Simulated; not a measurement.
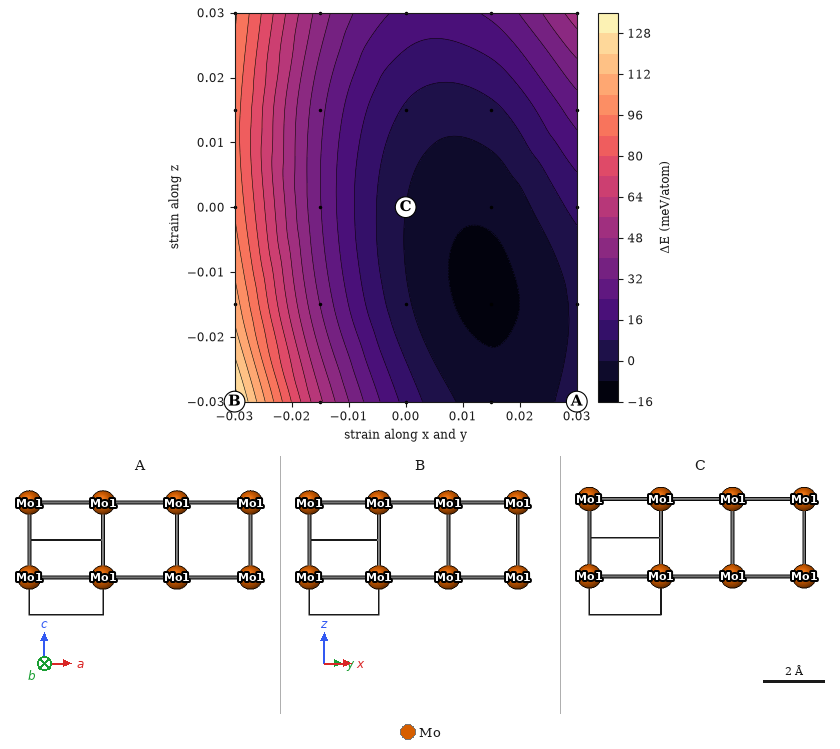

A scan of solid Mo (P6/mmm): the cell is strained equally along x and y and separately along z, with the atoms kept at their fractional coordinates. x, y and z are the Cartesian axes of the input. The map is interpolated between the computed points (dots). The lettered frames are marked on it. The picture is a ball-and-stick view of the cell of the calculation, repeated 3 × 2 × 2 with one cell outlined, seen along the b axis.

Theory: DFT PBE, scalar-relativistic, plane waves, PAW. Settings: plane-wave cutoff 420 eV; k-point mesh 21 × 21 × 18; occupations gaussian; smearing width 0.15 eV; no spin polarisation. Energies (free energies at the smearing named) are counted from the cell as listed in its source, which wasn't relaxed.

> What does the map show?

In pairs of (strain along x and y; strain along z): the lowest computed point lies at (0.015, −0.015) (−10.0 meV/atom), the highest at (−0.030, −0.030) (132.2 meV/atom). The valley is tilted: raising the in-plane strain is made harder by raising the strain along z. Over the ranges scanned the energy rises more along the first axis, the in-plane strain. The pressure runs from −13.0 GPa at (0.030, 0.030) to 27.7 GPa at (−0.030, −0.030). The frames lie at A (0.030, −0.030): 1.9 meV/atom, B (−0.030, −0.030): 132.2 meV/atom, C (0.000, 0.000): 0.0 meV/atom.

Run times: 25 of the runs behind this (PBE single point) took 2.6 to 4.4 s of wall time each (median 3.1 s), on one thread (processor not recorded). The program was a development build.
